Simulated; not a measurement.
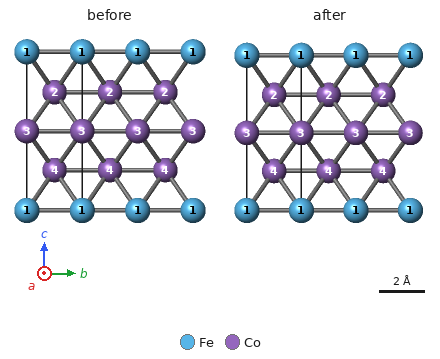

The structure of crystalline FeCo$_{3}$ (set up in P4/mmm) before (left) and after (right) a relaxation, at one scale.

Style: ball-and-stick. Shown: the cell of the calculation, repeated 1 × 3 × 1 with one cell outlined, along the a axis.

Case: relaxed functional: LDA.

Theory: DFT LDA, scalar-relativistic, plane waves, PAW.

Input file:
```yaml
crystal:
  lattice:
    - [2.46601, 0.0, 0.0]
    - [0.0, 2.46601, 0.0]
    - [0.0, 0.0, 7.063459]
  atoms:
    - { symbol: Fe, position: [0.0, 0.0, 0.0], spin: 2.69 }
    - { symbol: Co, position: [0.5, 0.5, 0.745404], spin: 1.84 }
    - { symbol: Co, position: [0.0, 0.0, 0.5], spin: 1.91 }
    - { symbol: Co, position: [0.5, 0.5, 0.254596], spin: 1.84 }
basis:
  ecutwfc: 420
kpoints:
  mp_grid: { grid: [16, 16, 6] }
hamiltonian:
  xc: lda
scf:
  occupations: { method: gaussian, width: 0.1 }
output:
  forces: true
  stress: true
  eigenvalues: true
  populations: true
magnetization:
  spin_polarized: true
relax:
  adjacent_minimum: "off"
  f_tol: 0.01
  max_steps: 60
  cell: { stress_tol: 0.05 }
```

Run as
```bash
dft run input.yaml --threads 1 --pin off --max-ram 2560MiB --backend cpu --events-out ev --progress --plain --runs-dir out
```

**Summarise the run.**

No atom moves by more than 0.005 Å relative to the cell. The drawn cell changes as follows: a = b 2.466 → 2.427 Å (−1.6 %), c 7.063 → 6.906 Å (−2.2 %); the volume changes by −5.3 %. Among the contacts that change: Fe1–Co2 2.505 → 2.457 Å, Co2–Co3 2.459 → 2.412 Å, Fe1–Fe1 2.466 → 2.427 Å, Co2–Co2 2.466 → 2.427 Å. The space group stays P4/mmm (No. 123). Over 5 accepted moves (7 points after the start) the energy falls by 20.8 meV per atom. The largest force component goes from 0.12 to 0.00022 eV/Å. Pressure: −11.48 GPa at the start and −0.01 GPa at the end. At 2 points the geometry stayed and the basis and grid were re-selected for the new cell (energy shift of 0.7 meV per atom at most each time). Cost: 4 min on 1 thread of Intel(R) Xeon(R) Platinum 8559C (Emerald Rapids), on a shared host, peak memory 1 GiB.
